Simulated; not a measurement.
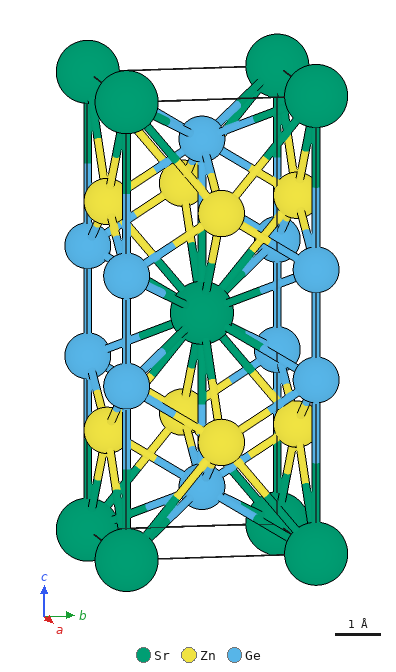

Ball-and-stick drawing of the structure, looking slightly off an axis. The conventional unit cell is outlined; an atom on or near a face, edge or corner is repeated at each equivalent position.

The lattice constants are a = 4.390 Å, b = 4.390 Å, c = 10.525 Å, α = 90.00°, β = 90.00°, γ = 90.00°.

> What is the formula unit?

SrZn2Ge2. The cell holds 2 Sr, 4 Zn, 4 Ge, counting shared atoms by their share.

> To which lattice type does it belong?

Body-centred tetragonal.

> Give the space group.

I4/mmm (No. 139), with Sr on 2a, Zn on 4d and Ge on 4e.

> What structure family is shown?

ThCr₂Si₂ type.

> What extended units do the bonds make?

The bonds build a three-dimensional framework.

The structure was taken from a structure listed in the Materials Project. Earlier steps of the study may have refined or changed the cell and positions. It was run through an electronic-structure code as a DFT input.

Run time: the PBE single point behind this (5 atoms in its input) needed 4.4 s on 2 threads of Intel Xeon Platinum 8259CL (Skylake/Cascade Lake). The host was shared, so the time is rough. The program was a development build.
